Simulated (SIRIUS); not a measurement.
# Energy of InP along an even scaling of the cell

System: InP (4 atoms in the cell).
Method: Kohn-Sham DFT of a periodic cell, PBEsol, dojo-sr-pbesol-0.4.1-standard, no spin polarisation (SIRIUS 7.12.0).

The 7 runs differ only in the geometry, by an even scaling of the cell at fixed fractional positions. The structure derives from a Materials Project entry.

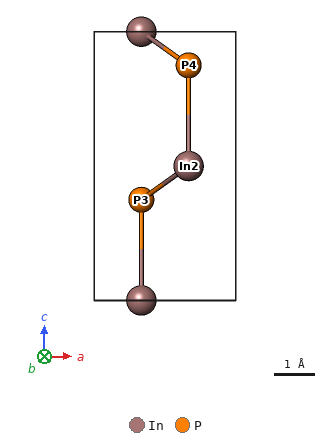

Figure 1. The structure of run 4 (ball-and-stick view of the cell of the calculation, along the b axis; atoms are numbered from 1 in the order of the input). An atom can appear more than once, as a periodic image.

**Input of run 4**
```
{
  "control": {
    "processing_unit": "cpu",
    "verbosity": 2,
    "num_bands_to_print": 27,
    "print_forces": true,
    "print_stress": true
  },
  "parameters": {
    "electronic_structure_method": "pseudopotential",
    "xc_functionals": ["XC_GGA_X_PBE_SOL", "XC_GGA_C_PBE_SOL"],
    "gk_cutoff": 8.4,
    "pw_cutoff": 16.8,
    "ngridk": [7, 7, 4],
    "shiftk": [0, 0, 0],
    "smearing": "fermi_dirac",
    "smearing_width": 0.0018374661,
    "num_bands": 27,
    "num_mag_dims": 0,
    "num_dft_iter": 100,
    "energy_tol": 1e-08,
    "density_tol": 1e-06
  },
  "iterative_solver": {
    "type": "davidson",
    "min_tolerance": 1e-10
  },
  "mixer": {
    "type": "anderson",
    "beta": 0.7,
    "max_history": 8
  },
  "settings": {
    "tol_ne": 1e-10,
    "pseudo_grid_cutoff": 6.5
  },
  "unit_cell": {
    "lattice_vectors": [
      [1.0, 0.0, 0.0],
      [-0.499999999988, 0.866025403774, 0.0],
      [0.0, 0.0, 1.641028907086]
    ],
    "lattice_vectors_scale": 7.8765875919,
    "atom_coordinate_units": "lattice",
    "atom_types": ["In", "P"],
    "atom_files": {
      "In": "In.json",
      "P": "P.json"
    },
    "atoms": {
      "In": [
        [0.3333333333, 0.6666666667, 0.00019625],
        [0.6666666667, 0.3333333333, 0.50019625]
      ],
      "P": [
        [0.3333333333, 0.6666666667, 0.37480475],
        [0.6666666667, 0.3333333333, 0.87480475]
      ]
    }
  }
}
```

Command:
```bash
upf_to_json In.upf
upf_to_json P.upf
OMP_NUM_THREADS=4 sirius.scf --input=sirius.json --output=out.json --task=0
```

Lattice vectors (Å) and fractional positions of run 4:
```
   4.168111    0.000000    0.000000
  -2.084055    3.609690    0.000000
   0.000000    0.000000    6.839990
In  0.333333  0.666667  0.000196
In  0.666667  0.333333  0.500196
P   0.333333  0.666667  0.374805
P   0.666667  0.333333  0.874805
```

Run 3 has the same physical settings and fractional positions; its lattice vectors (Å) are:
```
   4.140136    0.000000    0.000000
  -2.070068    3.585463    0.000000
   0.000000    0.000000    6.794083
```

**Results, with one run withheld**

```tsv
run	volume per atom (Å³)	free energy per atom, from the lowest run given (meV)	pressure (GPa)	gap on the mesh (eV)
1	24.184	12.83	3.70	0.90
2	24.699	3.66	2.03	0.78
3	25.213	?	?	?
4	25.728	0.00	−0.79	0.55
5	26.242	4.46	−1.98	0.44
6	26.757	12.52	−3.03	0.34
7	27.272	23.76	−3.96	0.23
```

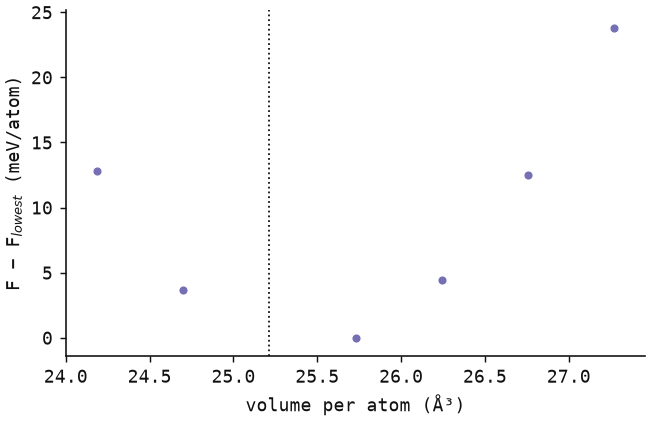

Figure 2. Free energy per atom of the runs given; the dotted line marks run 3.

Fit the runs given and predict run 3.

A cubic polynomial in V^(−2/3) (the Birch–Murnaghan form), fitted to the 6 runs given, misses them by at most 0.01 meV per atom. With x = V^(−2/3) − 0.11460 Å⁻², it reads F = 0.26131 − 1903.8 x + 8.7592e+05 x² + 2.8269e+06 x³ (meV per atom). At run 3 it gives −0.43 meV per atom, and the run itself gives −0.43. The slope of the fit gives a pressure −dF/dV of 0.54 GPa there, and the run prints 0.54 GPa. The fit has its minimum at 25.416 Å³ per atom, where V d²F/dV² gives 66.4 GPa. Cell shape and fractional positions are held, so this is the stiffness under even scaling; the relaxed bulk modulus wasn't computed. The gap on the mesh goes, without turning, from 0.90 eV in run 1 to 0.23 eV in run 7; run 3 has 0.67 eV. These are gaps of this functional on this mesh, which can miss the band edges; they aren't the measured gap.

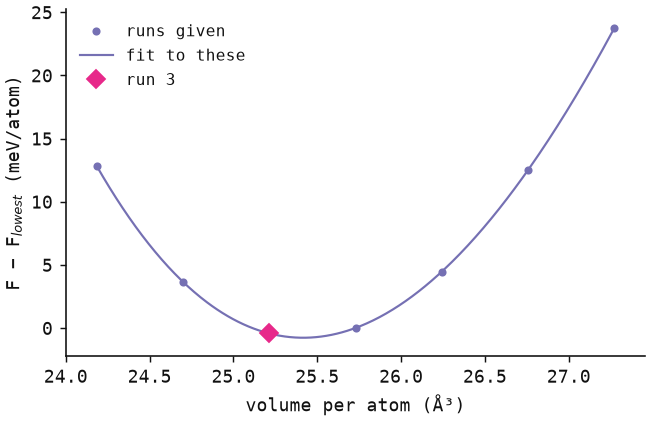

Figure 3. The fit and the withheld run.

**Some lines of the output (run 3)**
```
[...]
[find] band gap (eV)                  :       0.66751124
[find] Efermi                         :       0.27261559
[find] Total energy                   :    -146.46688130 (Ha),    -292.93376261 (Ry)
[find] Free energy (E-TS)             :    -146.46688187 (Ha),    -292.93376374 (Ry)
[find] band gap (eV)                  :       0.66750867
[find] Efermi                         :       0.27261563
[find] Total energy                   :    -146.46688131 (Ha),    -292.93376261 (Ry)
[find] band gap (eV)                  :       0.66750728
[find] Efermi                         :       0.27261572
[find] Free energy (E-TS)             :    -146.46688187 (Ha),    -292.93376375 (Ry)
[find] band gap (eV)                  :       0.66750800
[find] Efermi                         :       0.27261584
[find] band gap (eV)                  :       0.66750721
[find] Efermi                         :       0.27261579
```

Cost: 7 timed runs behind this (PBEsol single point; inputs of 4 atoms) took 1.7 to 2.8 min of wall time each (median 1.9 min), on 4 threads of Intel Xeon at 2.5 GHz (Skylake/Cascade Lake). The hosts were shared with other jobs.
